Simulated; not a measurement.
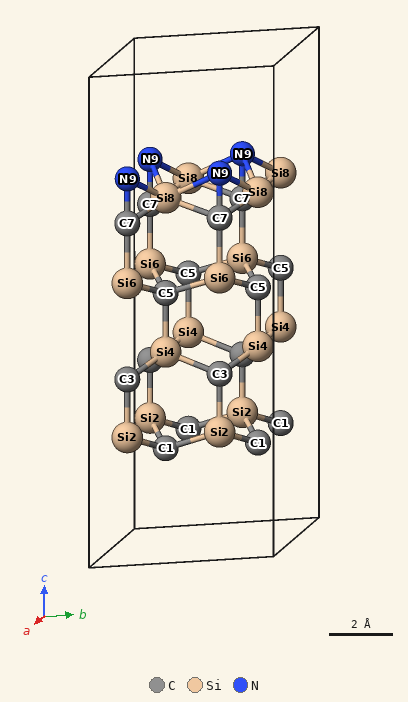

Fig. 1: The input geometry (ball-and-stick view of the 2 × 2 repeat of the cell, with the vacuum cut short, seen slightly off an axis; atoms are numbered from 1 in the order of the input). An atom can appear more than once, as a periodic image.

## Si₄C₄N: geometry relaxation (part 1 of 3)

- system: Si₄C₄N (slab, 9 atoms in the cell)
- method: DFT, r2SCAN, plane waves, PAW, PAW set soft_1

The structure derives from an entry of the Crystallography Open Database. The run did not end well. The input holds or restrains some coordinates. Forces given for the steps count only the free coordinates. Figures and captions count atoms from 1; the log counts them from 0 in places.

Log
```
Warning: basis.ecutwfc = 420 eV is below the records' recommended 500 eV, and the density's cutoff is lower with it unless basis.ecutrho_ratio is high enough to keep the records' density cutoff: compare with a run at a higher cutoff
Warning: crystal.symmetry: narrowed to the stabiliser of the k-point mesh — unitary ops 6 → 2; excluded 4 operations that carry a point of the 9×9×1 mesh (shift [0.5, 0.5, 0]) off the mesh (the run samples exactly the mesh kpoints.mp_grid names, as under crystal.symmetry.detect: false, and its converged state has the mesh's symmetry, not the crystal's; ε∞, the Born charges and the force constants of a linear response (`dielectric:` by the response, `phonons.method: dfpt`) are averaged over those of the crystal's operations that the state keeps within a tolerance, where `mesh_tensors`, `unaveraged_element` or `gamma_mean_max_change_ev_ang2` stands beside them; a row that `dielectric.field_direction` solves alone is averaged likewise, with nothing beside; a Γ-centred mesh of equal divisions is mapped onto itself by every operation and keeps the whole group, as does a half-shifted one under kpoints.further_shifts: images)
Engine: dft, aarch64-unknown-linux-gnu
Pseudopotentials: kind: paw
Pseudopotential: C, paw, valence charge 4, recommended cutoff 500 eV (meta_gga), [file]
Pseudopotential: Si, paw, valence charge 4, recommended cutoff 500 eV (meta_gga), [file]
Pseudopotential: N, paw, valence charge 5, recommended cutoff 500 eV (meta_gga), [file]
Functional definition: r2SCAN
  parameter k0 = 0.174
  parameter k1 = 0.065
  parameter a1 = 4.9479
  exchange = r2scan_x(k0 = k0, k1 = k1, a1 = a1)
  correlation = r2scan_c
Crystal: 9 atoms, lattice volume = 196.508 Å³
Basis set: ecut = 420 eV, 3799 PW (Γ), exchange–correlation on 96×96×640 points (64 copies of the dense FFT grid, shifted against one another)
Bands: 29, of which v1, the nominal top of the filled ones, is band 19 counted from 1 (18 counted from 0)
Symmetry: 2 space group operations
k-points: 25 of 81 (time reversal used)
Non-local potential: C, projectors of the file, l = 0: 2, l = 1: 2, l = 2: 1
Non-local potential: Si, projectors of the file, l = 0: 2, l = 1: 2, l = 2: 1
Non-local potential: N, projectors of the file, l = 0: 2, l = 1: 2, l = 2: 1
PAW form: soft (Blöchl's): semilocal exchange-correlation on the pseudo side does not see the compensation charge
PAW frozen core: C, regenerated for the run's functional (the file was generated under x = pbe(κ = 0.804, μ = 0.2195149727645171), c = pbe(β = 0.06672455060314922))
PAW frozen core: Si, regenerated for the run's functional (the file was generated under x = pbe(κ = 0.804, μ = 0.2195149727645171), c = pbe(β = 0.06672455060314922))
PAW frozen core: N, regenerated for the run's functional (the file was generated under x = pbe(κ = 0.804, μ = 0.2195149727645171), c = pbe(β = 0.06672455060314922))
PAW one-centre angular grid: C, 302 points (default); XC on 219 of its mesh's 2255 points in the sphere
PAW one-centre angular grid: Si, 302 points (default); XC on 160 Gauss nodes
PAW one-centre angular grid: N, 302 points (default); XC on 160 Gauss nodes
Initial density: superposition of atomic densities (neutral atoms: chi_scale 0, normalization atom)
Starting moments: Σ|m| = 3 μB on 1 of 9 sites
Initial wavefunctions: pseudopotential atomic-orbital guess
Functional: x = r2scan, c = r2scan; τ floored in thin density (d = 2e-4 eV/Å³)
SCF iter   1: F=-3869.991254 eV  HF=-3946.320929 eV  |F-HF|=7.63e1  |Δ(HF+E_count)|=         —  Δρ=5.62e-2 (↑5.61e-2 ↓5.62e-2)  dr2=6.03e1  dr2_τ=5.96e-1  dr2_m=1.65e0  M=1.049 μB ∫|m|=1.478 μB  β_m=0.30  ethr=3.10e-3  p=-0.000 e·Å  D=-5.98e-7 V/Å  ΔV_dip=0.00 eV  dr2_dipole=2.58e1  V_vac-E_F(+/−)=7.99/7.99 eV  ⟨swp⟩=10.4  Hψ=10895  notcnv=0  defer=15
efield: sawtooth ramp at fractional position 0.8409 (placed from the atoms, in the widest stretch of the axis that holds none; the zero of the levels goes with the place), width 0.0400; the density the first Hamiltonian is built on has a dipole p = -0.000 e·Å; the dipole correction subtracts the counter field D = -5.98e-7 V/Å, which shifts the + side's vacuum level by +0.00 eV against the − side's; the planar-averaged density in the ramp window peaks in size at 1.4e-6 e/Å³
preconditioner: auto → none  [insulator: Δε(μ)=0.181 eV  Ē_g=13.300 eV  σ=0.050 eV  W_gap=0.99  n_scr=14 (ndim 8)  ℏωp=15.9 eV  f_vac=0.473  D(μ)=0.05/eV (n_scr^D=0)  ε∞_Penn≈2.4]
SCF iter   2: F=14115.644967 eV  HF=-4292.842140 eV  |F-HF|=1.84e4  |Δ(HF+E_count)|=    3.47e2  Δρ=1.71e-1 (↑1.40e-1 ↓1.71e-1)  dr2=9.80e3  dr2_τ=3.26e0  dr2_m=2.26e0  M=0.773 μB ∫|m|=0.897 μB  β_m=0.30  ethr=3.10e-3  p=2.246 e·Å  D=2.07e0 V/Å  ΔV_dip=-49.09 eV  dr2_dipole=8.72e3  V_vac-E_F(+/−)=-8.09/41.00 eV  ⟨swp⟩=25.5  Hψ=26608  notcnv=0  defer=300  κ⁻¹=1.0e0(r=1)
preconditioner: auto → LDOS  [metal: Δε(μ)=0.018 eV  Ē_g=13.785 eV  σ=0.050 eV  W_gap=0.20  n_scr=14 (ndim 8)  ℏωp=14.5 eV  f_vac=0.477  D(μ)=3.39/eV (n_scr^D=12)]
spin=Collinear: LDOS preconditioning applied to the charge; magnetization (m = ρ↑ − ρ↓) channel mixes plain (no charge-response kernel on spin).
SCF iter   3: F=-3389.503204 eV  HF=-3952.009975 eV  |F-HF|=5.63e2  |Δ(HF+E_count)|=    3.41e2  Δρ=6.61e-2 (↑4.71e-2 ↓6.61e-2)  dr2=3.66e2  dr2_τ=1.31e0  dr2_m=7.45e-1  M=0.209 μB ∫|m|=0.625 μB  β_m=0.30  ethr=3.10e-3  p=0.389 e·Å  D=3.58e-1 V/Å  ΔV_dip=-8.49 eV  dr2_dipole=2.07e2  V_vac-E_F(+/−)=3.79/12.25 eV  ⟨swp⟩=14.1  Hψ=13951  notcnv=0  defer=257  κ⁻¹=3.7e-3(r=2)
SCF iter   4: F=-3936.993702 eV  HF=-3944.120238 eV  |F-HF|=7.13e0  |Δ(HF+E_count)|=    7.89e0  Δρ=4.03e-2 (↑2.87e-2 ↓4.03e-2)  dr2=1.02e1  dr2_τ=2.12e-1  dr2_m=4.23e-1  M=0.122 μB ∫|m|=0.460 μB  β_m=0.30  ethr=3.10e-3  p=0.034 e·Å  D=3.16e-2 V/Å  ΔV_dip=-0.75 eV  dr2_dipole=1.02e0  V_vac-E_F(+/−)=8.00/8.76 eV  ⟨swp⟩=8.4  Hψ=5711  notcnv=0  defer=234  κ⁻¹=3.8e-5(r=3)
SCF iter   5: F=-3941.121959 eV  HF=-3942.518192 eV  |F-HF|=1.40e0  |Δ(HF+E_count)|=    1.60e0  Δρ=1.90e-2 (↑1.51e-2 ↓1.90e-2)  dr2=2.53e0  dr2_τ=1.97e-2  dr2_m=1.56e-1  M=0.347 μB ∫|m|=0.540 μB  β_m=0.30  ethr=3.10e-3  p=0.085 e·Å  D=7.85e-2 V/Å  ΔV_dip=-1.86 eV  dr2_dipole=2.15e-1  V_vac-E_F(+/−)=5.99/7.84 eV  ⟨swp⟩=6.1  Hψ=4208  notcnv=0  defer=196  κ⁻¹=3.4e-5(r=4)
SCF iter   6: F=-3942.105698 eV  HF=-3942.380354 eV  |F-HF|=2.75e-1  |Δ(HF+E_count)|=   1.38e-1  Δρ=1.10e-2 (↑8.20e-3 ↓1.10e-2)  dr2=3.69e-1  dr2_τ=8.34e-3  dr2_m=1.19e-1  M=0.290 μB ∫|m|=0.481 μB  β_m=0.30  ethr=3.10e-3  p=0.124 e·Å  D=1.15e-1 V/Å  ΔV_dip=-2.72 eV  dr2_dipole=1.95e-1  V_vac-E_F(+/−)=4.59/7.30 eV  ⟨swp⟩=4.6  Hψ=3357  notcnv=0  defer=192  κ⁻¹=1.5e-6(r=5)
SCF iter   7: F=-3941.616175 eV  HF=-3942.480284 eV  |F-HF|=8.64e-1  |Δ(HF+E_count)|=   9.99e-2  Δρ=7.89e-3 (↑7.89e-3 ↓5.48e-3)  dr2=6.81e-1  dr2_τ=2.96e-3  dr2_m=6.51e-2  M=0.459 μB ∫|m|=0.599 μB  β_m=1.20  ethr=9.97e-4  p=0.117 e·Å  D=1.08e-1 V/Å  ΔV_dip=-2.56 eV  dr2_dipole=2.83e-1  V_vac-E_F(+/−)=4.51/7.06 eV  ⟨swp⟩=4.9  Hψ=3049  notcnv=0  defer=183
Mixer restart at iter 7: flushing history
spin-set hold released at iteration 7 (site moments contracting): the magnetisation degrees of freedom join the quasi-Newton model from the next iteration; the mixer history was flushed
SCF iter   8: F=-3942.795029 eV  HF=-3942.614459 eV  |F-HF|=1.81e-1  |Δ(HF+E_count)|=   1.34e-1  Δρ=9.05e-3 (↑9.05e-3 ↓7.44e-3)  dr2=6.08e-2  dr2_τ=7.90e-3  dr2_m=1.18e-1  M=0.981 μB ∫|m|=1.089 μB  β_m=0.30  ethr=9.97e-4  p=0.099 e·Å  D=9.12e-2 V/Å  ΔV_dip=-2.16 eV  dr2_dipole=6.90e-8  V_vac-E_F(+/−)=4.83/6.99 eV  ⟨swp⟩=3.5  Hψ=2936  notcnv=0  defer=177  κ⁻¹=1.0e0(r=1)
SCF iter   9: F=-3942.679651 eV  HF=-3942.730486 eV  |F-HF|=5.08e-2  |Δ(HF+E_count)|=   1.16e-1  Δρ=7.57e-3 (↑7.36e-3 ↓7.57e-3)  dr2=1.49e-1  dr2_τ=7.22e-4  dr2_m=9.61e-2  M=1.032 μB ∫|m|=1.143 μB  β_m=1.20  ethr=1.64e-4  p=0.083 e·Å  D=7.68e-2 V/Å  ΔV_dip=-1.82 eV  dr2_dipole=1.08e-1  V_vac-E_F(+/−)=5.03/6.85 eV  ⟨swp⟩=4.6  Hψ=3095  notcnv=0  defer=186  κ⁻¹=4.4e-2(r=2)
SCF iter  10: F=-3942.344321 eV  HF=-3942.837993 eV  |F-HF|=4.94e-1  |Δ(HF+E_count)|=   1.08e-1  Δρ=6.76e-3 (↑5.59e-3 ↓6.76e-3)  dr2=3.69e-1  dr2_τ=4.31e-3  dr2_m=6.39e-2  M=1.090 μB ∫|m|=1.186 μB  β_m=1.20  ethr=1.64e-4  p=0.078 e·Å  D=7.14e-2 V/Å  ΔV_dip=-1.69 eV  dr2_dipole=2.82e-1  V_vac-E_F(+/−)=5.03/6.72 eV  ⟨swp⟩=3.8  Hψ=2916  notcnv=0  defer=180  κ⁻¹=7.8e-3(r=3)
SCF iter  11: F=-3942.555387 eV  HF=-3942.814021 eV  |F-HF|=2.59e-1  |Δ(HF+E_count)|=   2.40e-2  Δρ=6.88e-3 (↑5.87e-3 ↓6.88e-3)  dr2=2.32e-1  dr2_τ=4.59e-3  dr2_m=6.89e-2  M=1.069 μB ∫|m|=1.168 μB  β_m=1.20  ethr=1.64e-4  p=0.079 e·Å  D=7.23e-2 V/Å  ΔV_dip=-1.72 eV  dr2_dipole=1.87e-1  V_vac-E_F(+/−)=4.97/6.68 eV  ⟨swp⟩=2.5  Hψ=1776  notcnv=0  defer=178  κ⁻¹=1.2e-3(r=4)
SCF iter  12: F=-3942.605675 eV  HF=-3942.827780 eV  |F-HF|=2.22e-1  |Δ(HF+E_count)|=   1.38e-2  Δρ=6.52e-3 (↑5.53e-3 ↓6.52e-3)  dr2=2.02e-1  dr2_τ=4.19e-3  dr2_m=6.13e-2  M=1.063 μB ∫|m|=1.165 μB  β_m=1.20  ethr=1.64e-4  p=0.076 e·Å  D=6.99e-2 V/Å  ΔV_dip=-1.66 eV  dr2_dipole=1.67e-1  V_vac-E_F(+/−)=4.95/6.61 eV  ⟨swp⟩=2.1  Hψ=1611  notcnv=0  defer=177  κ⁻¹=2.1e-4(r=5)
SCF iter  13: F=-3942.699816 eV  HF=-3942.908933 eV  |F-HF|=2.09e-1  |Δ(HF+E_count)|=   8.12e-2  Δρ=4.44e-3 (↑3.34e-3 ↓4.44e-3)  dr2=1.54e-1  dr2_τ=1.67e-3  dr2_m=2.47e-2  M=1.060 μB ∫|m|=1.166 μB  β_m=1.20  ethr=1.64e-4  p=0.056 e·Å  D=5.12e-2 V/Å  ΔV_dip=-1.21 eV  dr2_dipole=1.30e-1  V_vac-E_F(+/−)=5.05/6.26 eV  ⟨swp⟩=5.5  Hψ=3172  notcnv=0  defer=199  κ⁻¹=7.8e-5(r=6)
SCF iter  14: F=-3942.826029 eV  HF=-3942.956211 eV  |F-HF|=1.30e-1  |Δ(HF+E_count)|=   4.73e-2  Δρ=2.20e-3 (↑1.32e-3 ↓2.20e-3)  dr2=8.58e-2  dr2_τ=3.46e-4  dr2_m=3.97e-3  M=1.042 μB ∫|m|=1.149 μB  β_m=1.20  ethr=1.64e-4  p=0.028 e·Å  D=2.56e-2 V/Å  ΔV_dip=-0.61 eV  dr2_dipole=6.91e-2  V_vac-E_F(+/−)=5.27/5.87 eV  ⟨swp⟩=5.3  Hψ=3597  notcnv=0  defer=209  κ⁻¹=7.1e-5(r=7)
SCF iter  15: F=-3942.967770 eV  HF=-3942.965541 eV  |F-HF|=2.23e-3  |Δ(HF+E_count)|=   9.33e-3  Δρ=9.58e-4 (↑9.50e-4 ↓9.58e-4)  dr2=4.96e-3  dr2_τ=4.23e-5  dr2_m=7.50e-4  M=0.987 μB ∫|m|=1.096 μB  β_m=1.20  ethr=1.64e-4  p=0.007 e·Å  D=6.81e-3 V/Å  ΔV_dip=-0.16 eV  dr2_dipole=7.50e-4  V_vac-E_F(+/−)=5.46/5.62 eV  ⟨swp⟩=4.7  Hψ=2295  notcnv=0  defer=210  κ⁻¹=6.2e-5(r=8)
SCF iter  16: F=-3942.971380 eV  HF=-3942.970736 eV  |F-HF|=6.44e-4  |Δ(HF+E_count)|=   5.20e-3  Δρ=5.35e-4 (↑3.75e-4 ↓5.35e-4)  dr2=1.10e-3  dr2_τ=1.38e-5  dr2_m=1.63e-4  M=0.976 μB ∫|m|=1.079 μB  β_m=1.20  ethr=1.34e-5  p=-0.002 e·Å  D=-2.30e-3 V/Å  ΔV_dip=0.05 eV  dr2_dipole=1.46e-5  V_vac-E_F(+/−)=5.60/5.55 eV  ⟨swp⟩=3.3  Hψ=3042  notcnv=0  defer=200  κ⁻¹=1.5e-4(r=8)
SCF iter  17: F=-3942.971500 eV  HF=-3942.971888 eV  |F-HF|=3.89e-4  |Δ(HF+E_count)|=   1.15e-3  Δρ=2.99e-4 (↑1.92e-4 ↓2.99e-4)  dr2=5.80e-4  dr2_τ=2.80e-6  dr2_m=2.86e-5  M=0.977 μB ∫|m|=1.073 μB  β_m=1.20  ethr=2.98e-6  p=-0.006 e·Å  D=-5.62e-3 V/Å  ΔV_dip=0.13 eV  dr2_dipole=2.26e-4  V_vac-E_F(+/−)=5.67/5.54 eV  ⟨swp⟩=2.8  Hψ=2476  notcnv=0  defer=185  κ⁻¹=2.1e-4(r=8)
SCF iter  18: F=-3942.972127 eV  HF=-3942.972066 eV  |F-HF|=6.14e-5  |Δ(HF+E_count)|=   1.77e-4  Δρ=9.76e-5 (↑8.43e-5 ↓9.76e-5)  dr2=5.02e-5  dr2_τ=2.81e-7  dr2_m=1.92e-6  M=0.970 μB ∫|m|=1.061 μB  β_m=1.20  ethr=1.57e-6  p=-0.007 e·Å  D=-6.89e-3 V/Å  ΔV_dip=0.16 eV  dr2_dipole=1.72e-8  V_vac-E_F(+/−)=5.69/5.53 eV  ⟨swp⟩=2.4  Hψ=2283  notcnv=0  defer=180  κ⁻¹=1.3e-4(r=8)
SCF iter  19: F=-3942.972141 eV  HF=-3942.972112 eV  |F-HF|=2.94e-5  |Δ(HF+E_count)|=   4.63e-5  Δρ=6.22e-5 (↑6.22e-5 ↓4.16e-5)  dr2=1.64e-5  dr2_τ=1.14e-7  dr2_m=1.04e-6  M=0.970 μB ∫|m|=1.060 μB  β_m=1.20  ethr=1.36e-7  p=-0.007 e·Å  D=-6.66e-3 V/Å  ΔV_dip=0.16 eV  dr2_dipole=4.45e-7  V_vac-E_F(+/−)=5.68/5.52 eV  ⟨swp⟩=2.2  Hψ=2356  notcnv=0  defer=180  κ⁻¹=3.8e-5(r=8)
SCF iter  20: F=-3942.972146 eV  HF=-3942.972142 eV  |F-HF|=3.71e-6  |Δ(HF+E_count)|=   2.99e-5  Δρ=2.40e-5 (↑2.14e-5 ↓2.40e-5)  dr2=5.43e-6  dr2_τ=2.01e-8  dr2_m=8.72e-8  M=0.970 μB ∫|m|=1.060 μB  ethr=4.22e-8  p=-0.007 e·Å  D=-6.06e-3 V/Å  ΔV_dip=0.14 eV  dr2_dipole=1.16e-6  V_vac-E_F(+/−)=5.67/5.53 eV  ⟨swp⟩=27.3  Hψ=16775  notcnv=0
SCF 1 converged in 20 iterations: F = -3942.972146 eV  dr2 = 5.43e-6
  greatest PAW one-centre occupation: 0.824 electrons in one spin orbital (limit 2), on the N atom at site 8 (counted from 0), in its partial waves of l = 0
relax step   1: F+E_penalty+E_count = -3942.97214555 eV  Δ(F+E_penalty+E_count) = +0.000e0 eV  max|allowed force component| = 4.314e0 eV/Å  Δτ_max = 0.0000 Å  (20 SCF iters, dr2 threshold 1.56e-5 eV, accepted)
Initial density: handed on by an earlier stage of this run
Starting moments: Σ|m| = 3 μB on 1 of 9 sites; this step starts from the density that it was given
Initial wavefunctions: those handed on with the density
iter 1 solved again at ethr=1.34e-4 eV; its pass at ethr=3.10e-3 eV (dr2=4.96e-2 eV) is discarded
```

The run behind this (9 atoms in its input) was stopped at its time limit after 6.7 min of wall time on one thread of Arm Neoverse V2, with a peak memory of 0.81 GiB. Command: `dft run input.yaml --threads 1 --pin off --max-ram 3072MiB --backend cpu --events-out ev --progress --plain --runs-dir out`. The host was shared, so the time is rough. The program was a development build.
